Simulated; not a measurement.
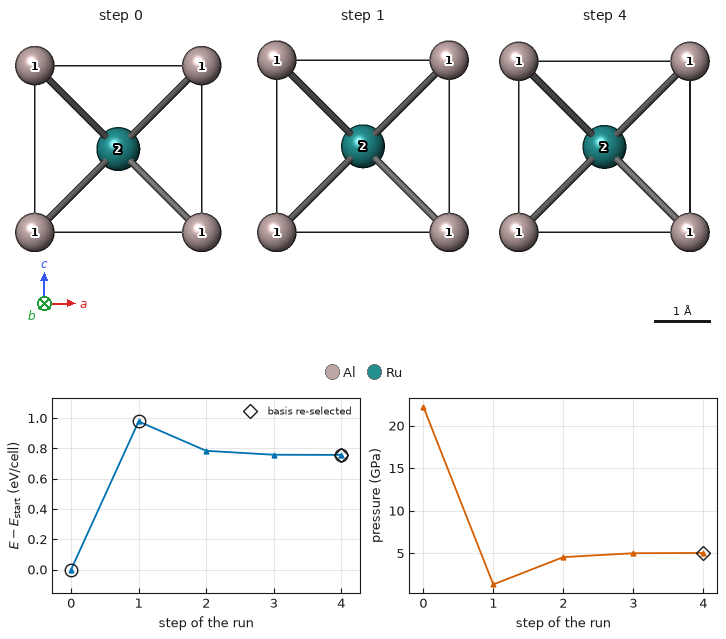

Frames of a relaxation of a crystal of AlRu (set up in Pm-3m) (cell charge +0.5) (coarse preliminary run), marked on the history of the run. Style: ball-and-stick. Shown: the cell of the calculation, along the b axis.

Case: input drawn at random.

All numbers below come from DFT PBE, scalar-relativistic, plane waves, PAW.

Input
```yaml
crystal:
  lattice:
    - [2.98249544, 0.0, 0.0]
    - [0.0, 2.98249544, 0.0]
    - [0.0, 0.0, 2.98249544]
  atoms:
    - { symbol: Al, position: [0.0, 0.0, 0.0] }
    - { symbol: Ru, position: [0.5, 0.5, 0.5] }
total_charge: 0.5
basis: {}
kpoints:
  mp_grid: { kspacing: 0.52 }
hamiltonian:
  xc: pbe
scf:
  occupations: { method: gaussian, width: 0.1 }
  convergence: { dr2_threshold: "1e-7 eV" }
output:
  forces: true
  stress: true
  eigenvalues: true
relax:
  adjacent_minimum: "off"
  f_tol: 0.07
  max_steps: 30
  cell: { p_target: 5 }
```

Launched with:
```bash
dft run input.yaml --threads 1 --pin off --max-ram 1331MiB --backend cpu --events-out ev --progress --plain --runs-dir out
```

Q: What happens along the run?

A: After 3 accepted moves (4 points after the start) the energy has risen by 0.758 eV per cell of the calculation. With the target pressure of 5 GPa, the enthalpy E + pV changes by +0.823 eV per cell of the calculation. All forces vanish by symmetry, so only the cell relaxes. Pressure: 22.25 GPa at the start and 5.05 GPa at the end. The SCF was repeated once at an unchanged geometry on a basis and grid sized afresh for the cell, which shifted the energy by 1.0 meV per cell of the calculation at most. No atom moves by more than 0.005 Å relative to the cell. The drawn cell changes as follows: a = b = c 2.982 → 3.060 Å (+2.6 %); the volume changes by +8.0 %. Among the contacts that change: Al1–Ru2 2.583 → 2.650 Å. The space group stays Pm-3m (No. 221). Energy changes below include the shifts from bases selected anew. From step 0 to 1: volume +10.1 %, energy +0.978 eV per cell of the calculation. From step 1 to 4: volume −2.0 %, energy −0.221 eV per cell of the calculation.

```csv
step,"E − E(0), meV/atom","pressure, GPa","volume, Å³/atom",note
0,0.00,22.25,13.265,
1,489.18,1.35,14.609,
2,392.26,4.56,14.355,
3,379.25,5.01,14.320,
4,378.75,5.05,14.320,"same geometry, new basis"
```

Limits of the set-up: the cell is charged, on a uniform background, and energies carry no finite-size correction.

Timing: the PBE cell relaxation behind this (2 atoms in its input) took 8 s of wall time on one thread (processor not recorded). The program was a development build.
